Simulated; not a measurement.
**Mending a single-point calculation on Ti**

System: Ti (Fm-3m, 1 atom in the cell).
Method of run A: DFT, r2SCAN, plane waves, PAW.

The structure derives from an entry of the Crystallography Open Database. Text and figures count atoms from 1; the logs count them from 0 in places.

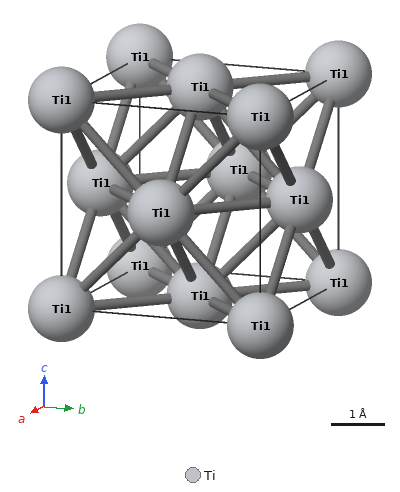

**Figure 1.** The input geometry (ball-and-stick view of the cell 4 times as large as that of the calculation, set on its symmetry axes, seen slightly off an axis; atoms are numbered from 1 in the order of the input). Near neighbours in the crystal (not all of them lie inside the picture): Ti has 12 Ti at 2.87 Å.

Input file, run A:
```yaml
crystal:
  lattice:
    - [0.0, 2.03, 2.03]
    - [2.03, 0.0, 2.03]
    - [2.03, 2.03, 0.0]
  atoms:
    - { symbol: Ti, position: [0.0, 0.0, 0.0] }
basis:
  ecutwfc: 500
kpoints:
  mp_grid: { grid: [20, 20, 20] }
hamiltonian:
  xc: r2scan
scf:
  max_iter: 80
output:
  forces: true
  eigenvalues: true
  stress: true
```

Launched with:
```bash
dft run input.yaml --threads 1 --pin off --max-ram 2560MiB --backend cpu --events-out ev --progress --plain --runs-dir out
```

Hardware: 1 thread of Arm Neoverse V2, 112 GiB of memory available, shared host.

Output (run A):
```
Error: YAML parse error: `scf.occupations.method` is required: fixed only where the cell keeps a band gap throughout the run, explicit beside scf.occupations.values (under evaluate: without them), else a smearing such as fermi_dirac (scf.occupations.width is optional; its entry in the input reference gives the default)
```

What went wrong, and how is the input to be mended?

A setting was made wrong on purpose: no occupation method (`scf.occupations`). The program refused the input: “YAML parse error: `scf.occupations.method` is required: fixed only where the cell keeps a band gap throughout the run, explicit beside scf.occupations.values (under evaluate: without them), else a smearing such as fermi_dirac (scf.occupations.width is optional; its entry in the input reference gives the default)”

A run of the same system that converges differs from this input as follows (lines with − go, lines with + come):
```diff
-  max_iter: 80
+  occupations: { method: gaussian, width: 0.15 }
```

Output, shortened to warnings, some set-up lines, iterations and results (run B):
```
Basis set: ecut = 500 eV, 411 PW (Γ), exchange–correlation on 96×96×96 points (64 copies of the dense FFT grid, shifted against one another)
Symmetry: 48 space group operations
k-points: 256 of 8000
Initial density: superposition of atomic densities (neutral atoms: chi_scale 0, normalization atom), corrected by the library's trained network
[...]
SCF iter   1: F=—  HF=-2504.275456 eV  |F-HF|=—  |Δ(HF+E_count)|=         —  Δρ=1.50e-2  dr2=3.38e-2  dr2_τ=9.06e-3  ethr=1.77e-3  ⟨swp⟩=4.4  Hψ=13573  notcnv=0
SCF iter   2: F=—  HF=-2504.298756 eV  |F-HF|=—  |Δ(HF+E_count)|=   2.33e-2  Δρ=4.60e-3  dr2=2.18e-3  dr2_τ=7.50e-4  ethr=2.82e-4  ⟨swp⟩=2.8  Hψ=6939  notcnv=0  defer=6
SCF iter   3: F=—  HF=-2504.298488 eV  |F-HF|=—  |Δ(HF+E_count)|=   2.67e-4  Δρ=1.74e-3  dr2=1.62e-4  dr2_τ=6.84e-5  ethr=1.82e-5  ⟨swp⟩=2.9  Hψ=4179  notcnv=0  defer=6
SCF iter   4: F=—  HF=-2504.298926 eV  |F-HF|=—  |Δ(HF+E_count)|=   4.38e-4  Δρ=1.31e-4  dr2=1.18e-6  dr2_τ=3.97e-7  ethr=1.35e-6  ⟨swp⟩=2.0  Hψ=4077  notcnv=0  defer=6
SCF iter   5: F=—  HF=-2504.298932 eV  |F-HF|=—  |Δ(HF+E_count)|=   5.41e-6  Δρ=3.00e-5  dr2=7.94e-8  dr2_τ=8.33e-9  ethr=9.85e-9  ⟨swp⟩=2.1  Hψ=3879  notcnv=0  defer=6
SCF iter   6: F=-2504.298932 eV  HF=-2504.298932 eV  |F-HF|=1.10e-8  |Δ(HF+E_count)|=   1.17e-7  Δρ=8.09e-6  dr2=6.99e-9  dr2_τ=8.09e-10  ethr=6.62e-10  ⟨swp⟩=2.1  Hψ=9293  …
SCF 1 converged in 6 iterations: F = -2504.298932 eV  dr2 = 6.99e-9
SCF converged after 6 iterations
Free energy (F): -2504.298932 eV
Harris-Foulkes:  -2504.298932 eV  (|F-HF|=1.10e-8)
Internal energy: -2504.281941 eV  (E = F + TS)
E sigma→0 (E₀):  -2504.290436 eV
Entropy (-TS):   -0.016991 eV (-16.991 meV/atom)
Fermi energy:    13.852129 eV
--- Per-component energies (eV) ---
  E_band       = -162.773848
  E_kinetic    = 273.524514
  E_local      = -788.987850  (includes V_loc(G=0)·N_el)
  E_nonlocal   = 7.436040
  E_hartree    = 324.816542
  E_xc         = -93.106645
  E_vxc        = -133.151976  (∫ρ·V_xc dr)
  E_paw        = -1056.906242  (= ΣΔE_a)
  E_vpaw       = -180.408092  (= ΣTr[D̂ρ^β])
  E_aug_tail   = 0.000075  (compensation charges beyond the density's cutoff)
  E_vtau       = 9.182990  (kinetic-family band-sum trace: ∫τ·v_τ [+ j·A + Jᵃ·Aᵃ] dr)
  E_ewald      = -1170.804918
  E_core_change = -0.253457  (= ΣΔE_core)
  E_smearing   = -0.016991  (= −TS)
  E_closure    = 0.000000  (closes the sum)
  Σ components = -2504.298932   (vs F -2504.298932, Δ=0.00e0)
--- Forces (eV/Å), atoms counted from 1 ---
  atom   1  Ti    -0.00000000     0.00000000    -0.00000000
  max |Σ_I F_I| component: 3.90e-32 eV/Å
--- Stress (GPa, compression-positive) ---
        4.414176       0.000000       0.000000
        0.000000       4.414176       0.000000
       -0.000000       0.000000       4.414176
  P = ⅓ Tr σ = 4.4142 GPa (44.142 kbar)
```

The two runs side by side:

```tsv
quantity	run A	run B
outcome	refused	converged
free energy per atom (eV)	–	−2504.2989
gap on the mesh (eV)	–	0.00
pressure (GPa)	–	4.41
volume per atom (Å³)	–	16.73
largest force (eV/Å)	–	0.000
SCF iterations	–	6
irreducible k-points	–	256
plane waves at Γ	–	411
```
